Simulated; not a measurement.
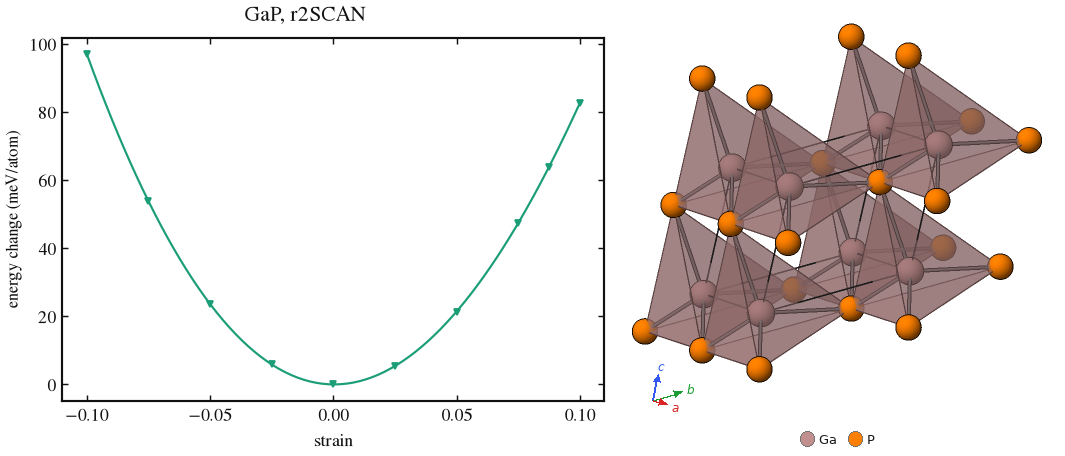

The figure shows the energy change against strain for GaP, space group F-43m (No. 216). The cell is drawn beside the plot.

The given structure:
```yaml
crystal:
  lattice:
    - [0.00000, 2.72525, 2.72525]
    - [2.72525, 0.00000, 2.72525]
    - [2.72525, 2.72525, 0.00000]
  atoms:
    - { symbol: Ga, position: [0.00000, 0.00000, 0.00000] }
    - { symbol: P, position: [0.75000, 0.75000, 0.75000] }
```

Calculation: homogeneous strain of a crystal along one Voigt pattern with engineering shear, fractional coordinates fixed, by plane-wave density functional theory with PAW datasets, free energies less that of the undisturbed cell, pressure positive in compression; scalar-relativistic. Level: r2SCAN, no spin polarisation.

```json
{"setting": "wave cutoff", "value": "500 eV"}
{"setting": "k mesh", "value": "8×8×8"}
{"setting": "occupations", "value": "Gaussian"}
{"setting": "smearing width", "value": "0.05 eV"}
{"setting": "k shift", "value": "(0, 0, 0) (mesh steps)"}
{"setting": "start", "value": "as given"}
{"setting": "strain pattern", "value": "(1, 0, 0, 0, 0, 0) (xx yy zz yz xz xy with engineering shear)"}
```

From this curve and the settings, what does the calculation give for the tensile stress summed over the strain pattern, pressure and gap on the k mesh at the same points?

The tensile stress summed over the strain pattern rises from −15.8 GPa at strain −0.1000 to 12.5 GPa at 0.1000, and changes sign near 0.000. The pressure falls from 11.3 GPa at strain −0.1000 to −6.8 GPa at 0.1000, and changes sign near 0.001. The gap on the k mesh stays open and runs from 0.646 eV at strain −0.1000 to 1.249 eV at 0.1000, with its largest value, 1.894 eV, at 0.0000.

| strain | tensile stress summed over the strain pattern (GPa) | pressure (GPa) | gap on the k mesh (eV) |
| --- | --- | --- | --- |
| −0.1000 | −15.8 | 11.3 | 0.646 |
| −0.0750 | −11.6 | 8.0 | 0.971 |
| −0.0500 | −7.6 | 5.0 | 1.287 |
| −0.0250 | −3.7 | 2.4 | 1.595 |
| 0.0000 | 0.0 | 0.0 | 1.894 |
| 0.0250 | 3.4 | −2.0 | 1.805 |
| 0.0500 | 6.7 | −3.8 | 1.717 |
| 0.0750 | 9.7 | −5.4 | 1.535 |
| 0.0875 | 11.2 | −6.1 | 1.392 |
| 0.1000 | 12.5 | −6.8 | 1.249 |

Caveats: reference crystal is not relaxed.

Run times: 10 of the runs behind this (r2SCAN single point; inputs of 2 atoms) took 6.7 to 9.8 s of wall time each (median 7.6 s), on one thread of AMD EPYC (Zen 3) or Arm Neoverse V1. Launch command: `dft run input.yaml --threads 1 --pin off --max-ram 2560MiB --backend cpu --events-out ev --progress --plain --runs-dir out`. The hosts were shared with other jobs. The program was a development build.
